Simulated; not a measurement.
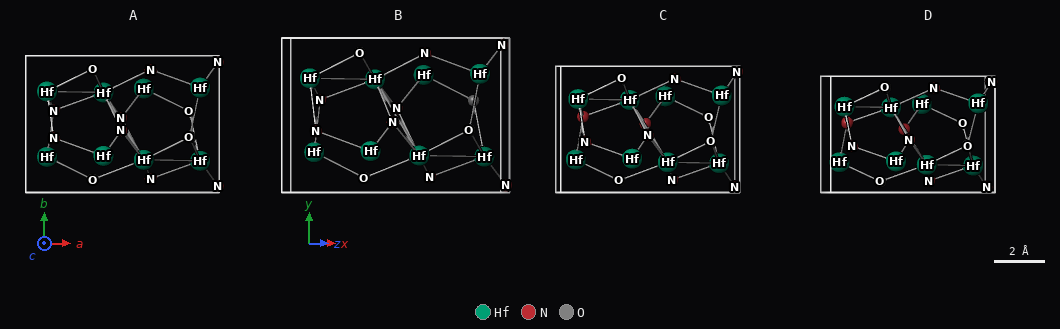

Energy scan for solid Hf2N2O (Cc), in which the cell is strained equally along x and y, with the atoms kept at their fractional coordinates. x, y and z are the Cartesian axes of the input. Style: ball-and-stick. Shown: the conventional cell (2 times the calculation's cell), along the c axis. Lengths and directions refer to the drawn axes.

Theory: DFT PBEsol, scalar-relativistic, plane waves, PAW. (plane-wave cutoff 420 eV; k-point mesh 6 × 6 × 6; occupations gaussian; smearing width 0.05 eV; no spin polarisation). Energies (free energies at the smearing named) are counted from the relaxed crystal.

Q: Rank the frames from lowest to highest energy.

A: Lowest first: A (the strain 0.00, 0 meV/atom), C (the strain −0.075, 310 meV/atom), B (the strain 0.1312, 596 meV/atom), D (the strain −0.15, 1481 meV/atom). Over the whole scan: of the computed points the lowest is at the strain 0.00, 0 meV/atom. The end points stand at 1481 meV/atom (−0.15) and 748 meV/atom (0.15). The distortion keeps the space group Cc. At the strain −0.15 the cell of the drawing goes a 9.314 → 7.917 Å, b 5.495 → 4.671 Å, c 5.806 → 5.556 Å, β 123.4° → 119.2°.

Cost: 10 of the runs behind this (PBEsol single point; inputs of 10 atoms) took 14 to 24 s of wall time each (median 20 s), on 2 threads of Intel Xeon 6975P-C (Granite Rapids). Launch command: `dft run input.yaml --threads 2 --pin off --max-ram 5120MiB --backend cpu --events-out ev --progress --plain --runs-dir out`. The hosts were shared with other jobs. The program was a development build.
